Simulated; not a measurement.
System: Si, space group P6/mmm (No. 191).

Structure:
```yaml
crystal:
  lattice:
    - [-2.62900, 0.00000, 0.00000]
    - [-1.31450, -2.27678, 0.00000]
    - [0.00000, 0.00000, 9.97520]
  atoms:
    - { symbol: Si, position: [0.00000, 0.00000, 0.87500] }
    - { symbol: Si, position: [0.00000, 0.00000, 0.12500] }
    - { symbol: Si, position: [0.00000, 0.00000, 0.37500] }
    - { symbol: Si, position: [0.00000, 0.00000, 0.62500] }
```

Calculation: rigid slide of a crystal across a plane by tilting cell vector c, one fault a cell, unrelaxed, by plane-wave density functional theory with PAW datasets, free energies less that of the undisturbed cell; scalar-relativistic. Level: r2SCAN, no spin polarisation.

- wave cutoff: 500 eV
- k mesh: 26×26×6
- occupations: Gaussian
- smearing width: 0.15 eV
- k shift: (0, 0, 0) (mesh steps)
- start: relaxed
- height of the cut: 0 (fraction of cell vector c)
- slip vector: (1, 1) (multiples of cell vectors a and b)

The points at slip 0.5833, 0.6667, 0.75, 0.8333 and 0.9167 follow from computed ones by symmetry.

Predict the fault energy against slip. The slip takes the values 0.0000, 0.0833, 0.1667, 0.2500, 0.3333, 0.4167, 0.5000, 0.5833, 0.6667, 0.7500, 0.8333, 0.9167.

The highest fault energy among the points, a lower bound to the barrier to rigid slip along this vector, is 1150 mJ/m² at slip 0.333; a local minimum of 1050 mJ/m² at slip 0.5 lies on this line, which needn't make it a metastable fault. The spacing at cut is 2.49 Å.

```
slip (fraction of the slip vector)  fault energy (mJ/m²)
                            0.0000                   0.0
                            0.0833                 169.1
                            0.1667                 607.1
                            0.2500                1017.8
                            0.3333                1149.3
                            0.4167                1093.6
                            0.5000                1045.7
                            0.5833                1093.6
                            0.6667                1149.3
                            0.7500                1017.8
                            0.8333                 607.1
                            0.9167                 169.1
```

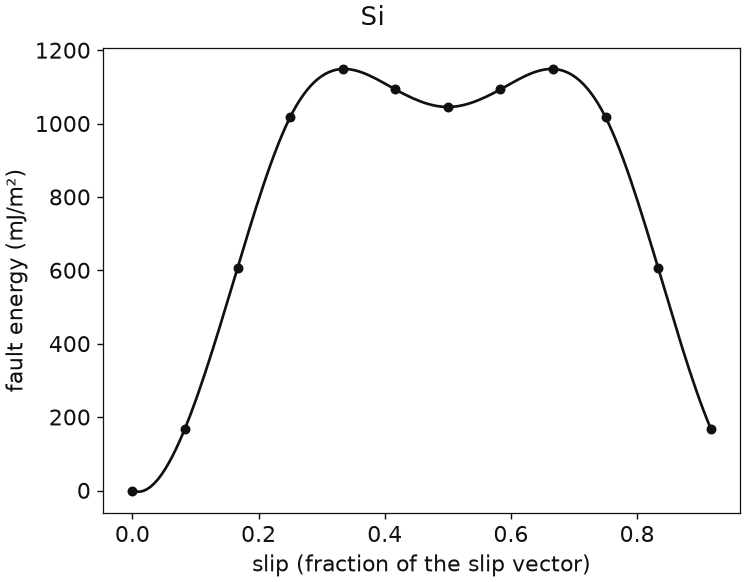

Run times: 7 of the runs behind this (r2SCAN single point; inputs of 4 atoms) needed 6.8 to 34 s of wall time each (median 28 s), on 2 threads of AMD EPYC 9R45 (Zen 5). Launch command: `dft run input.yaml --threads 2 --pin off --max-ram 5120MiB --backend cpu --events-out ev --progress --plain --runs-dir out`. The hosts were shared, and the program was a development build.
